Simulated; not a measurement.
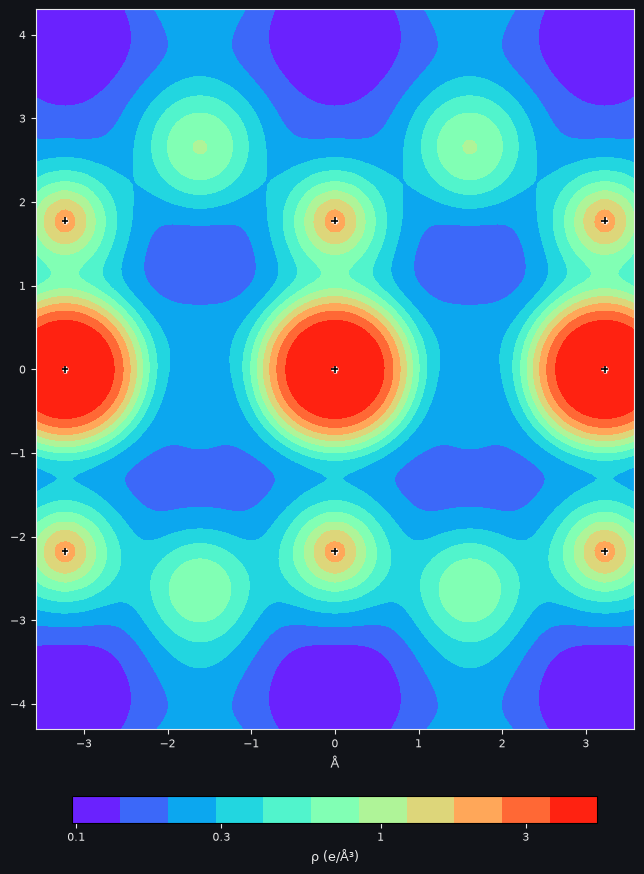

The valence electron density on a plane through atoms (crosses mark nuclei in the plane).

These are results of DFT r2SCAN, scalar-relativistic, plane waves, PAW, not measurements.

Candidates:
A. NbH2, a = 3.23 Å, b = 3.23 Å, c = 7.90 Å, α = 90.00°, β = 90.00°, γ = 120.00°. Space group R3m; changed on purpose from its base cell (all H atoms moved -0.200 Å, as atom 2 towards its neighbour atom 1 (Nb) at 1.976 A); not relaxed (largest force 1.9 eV/Å); computed without spin polarisation.
B. MnRh, a = 3.00 Å, b = 3.00 Å, c = 3.00 Å, α = 90.00°, β = 90.00°, γ = 90.00°. Space group Pm-3m; computed pressure about 5 GPa in this cell; spin-polarised.

Question: Which candidate gave the map?

Answer: Candidate A: NbH2 on the (100) plane of the conventional cell, which holds Nb and H. Nb–H (1.78 Å): ρ at the midpoint is about 1.1 e/Å³.

Of two timed runs behind this (inputs of 2 to 3 atoms), the shorter needed 44 s of wall time and the longer 93 s, on one thread of Arm Neoverse V1. For example: r2SCAN single point, 44 s. The hosts were shared with other jobs. The program was a development build.
